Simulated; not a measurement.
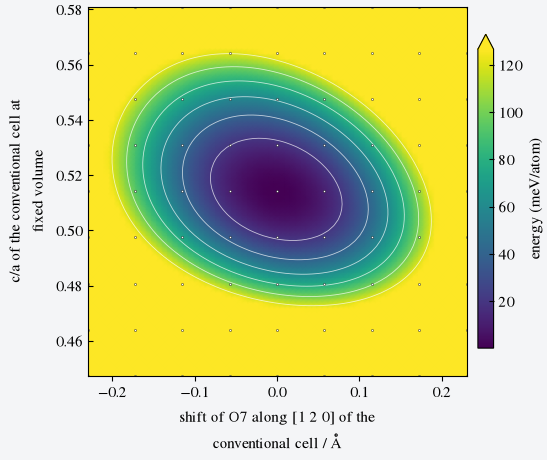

WO₃ (P6/mmm, No. 191; 12 atoms in the cell). The energy is mapped over a free internal coordinate and the cell. The first coordinate is: shift of O7 along [1 2 0] of the conventional cell, Cartesian (0 1 0), its symmetry partners moved as symmetry demands (measured in the relaxed cell); the second: c/a of the conventional cell at fixed volume. Nothing is relaxed (all other coordinates fixed). The scan uses a 9 × 9 grid. Points are written as (first, second). Energies are in meV/atom, from the lowest grid point. These are results of DFT PBE, scalar-relativistic, plane waves, PAW, not measurements. Settings: cutoff 520 eV, k-mesh 6×6×8 in the order of the run's cell vectors, gaussian smearing 0.05 eV, no spin polarisation.

In the figure: a smooth colour map with a few white contour lines, dots at the grid points, one colour for all values above the top of the scale. Between grid points the surface is interpolated.

**Estimate the position of the minimum and the force constants in these coordinates.**

The interpolated minimum is at the first coordinate ≈ 0.000 Å, the second coordinate ≈ 0.514. The curvatures there are about 80 eV/Å² and 1500 eV, with a cross term of about 87 eV/Å (per cell of 12 atoms). Round the minimum the valley is somewhat tilted: raising the first coordinate shifts the best value of the second coordinate downwards (coupling k₁₂/√(k₁₁k₂₂) about 0.3).

PAW datasets: the set soft_1.

Time and hardware: the run behind this (12 atoms in its input) took 13 min of wall time on 4 threads of Arm Neoverse V2. Launch command: `dft run input.yaml --threads 4 --pin off --max-ram 8192MiB --backend cpu --events-out ev --progress --plain --runs-dir out`. The host was shared with other jobs. The program was a development build.
